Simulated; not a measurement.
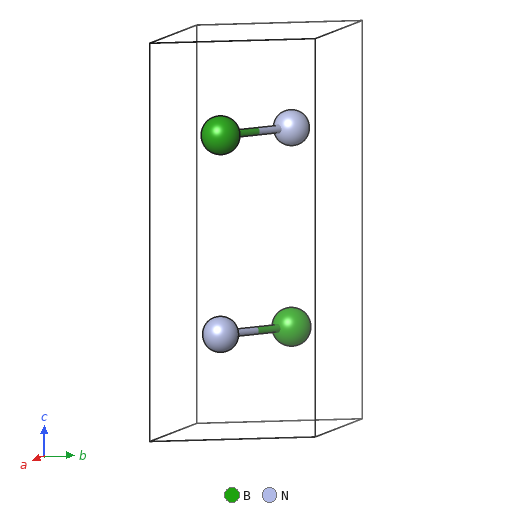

System: BN, space group P6_3/mmc (No. 194). The picture shows the conventional cell.

Structure:
```cif
data_structure
_symmetry_space_group_name_H-M 'P 1'
_symmetry_Int_Tables_number 1
_cell_length_a 2.4924
_cell_length_b 2.4924
_cell_length_c 5.8558
_cell_angle_alpha 90.000
_cell_angle_beta 90.000
_cell_angle_gamma 120.000
_cell_volume 31.50
loop_
_atom_site_label
_atom_site_type_symbol
_atom_site_fract_x
_atom_site_fract_y
_atom_site_fract_z
_atom_site_occupancy
B1 B 0.33333 0.66667 0.25000 1
B2 B 0.66667 0.33333 0.75000 1
N1 N 0.33333 0.66667 0.75000 1
N2 N 0.66667 0.33333 0.25000 1
```

How it was computed, with an electronic-structure code: optical phonons of an insulator on the approach to the zone centre along x, y and z with the field of polar modes, imaginary frequencies are negative; plane waves with PAW datasets. Level: PBE with D3(BJ), no spin polarisation.

wave cutoff 420 eV; k mesh 12×12×4; occupations fixed; pressure 7 GPa.

Predict the polar optical modes, transverse and longitudinal, for each direction of approach to the zone centre.

Along x the polar lines lie at 685.6, 1382.8, 1627.5 cm⁻¹; along y the polar lines lie at 685.6, 1382.8, 1627.5 cm⁻¹; along z the polar lines lie at 808.5, 1382.8 cm⁻¹ (lines above 2 % of the strongest).

| at | frequency (cm⁻¹) | degeneracy | dipole strength ((D/Å)²/amu) |
| --- | --- | --- | --- |
| x | 83.8 | 2 | 0 |
| x | 221.3 | 1 | 0 |
| x | 685.6 | 1 | 9.44 |
| x | 788.8 | 1 | 0 |
| x | 1382.8 | 1 | 55.9 |
| x | 1384.7 | 2 | 0 |
| x | 1627.5 | 1 | 55.9 |
| y | 83.8 | 2 | 0 |
| y | 221.3 | 1 | 0 |
| y | 685.6 | 1 | 9.44 |
| y | 788.8 | 1 | 0 |
| y | 1382.8 | 1 | 55.9 |
| y | 1384.7 | 2 | 0 |
| y | 1627.5 | 1 | 55.9 |
| z | 83.8 | 2 | 0 |
| z | 221.3 | 1 | 0 |
| z | 788.8 | 1 | 0 |
| z | 808.5 | 1 | 9.44 |
| z | 1382.8 | 2 | 112 |
| z | 1384.7 | 2 | 0 |

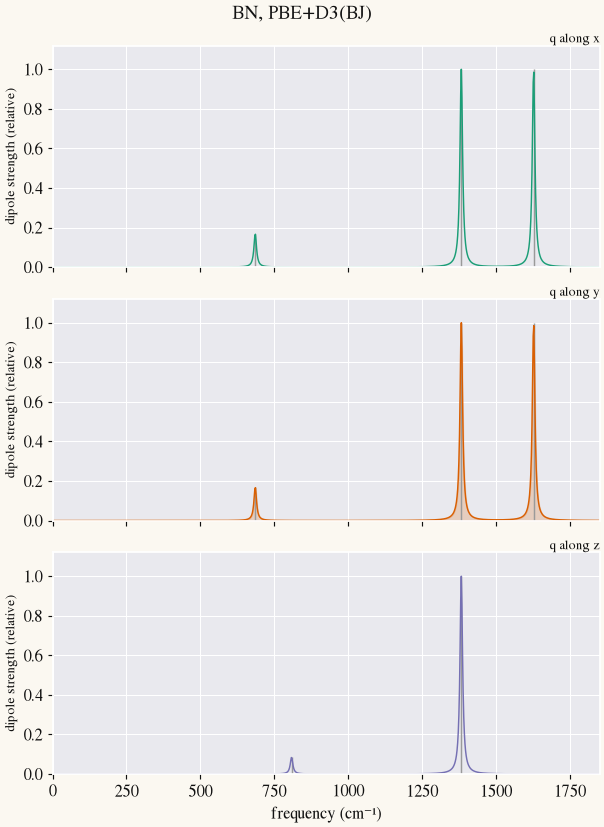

Lines are broadened by Lorentzians of 11 cm⁻¹ full width; each panel is scaled to its strongest line.

Limits of the calculation: a known weakness of the program can leave such a cell on a higher state.

The PBE+D3(BJ) phonon run behind this took 47 s (wall time) on one thread of Intel Xeon Platinum 8488C (Sapphire Rapids), with a peak memory of 0.62 GiB. Command: `dft run input.yaml --threads 1 --pin off --max-ram 3072MiB --backend cpu --events-out ev --progress --plain --runs-dir out`. The host was shared, so the time is rough. The program was a development build.
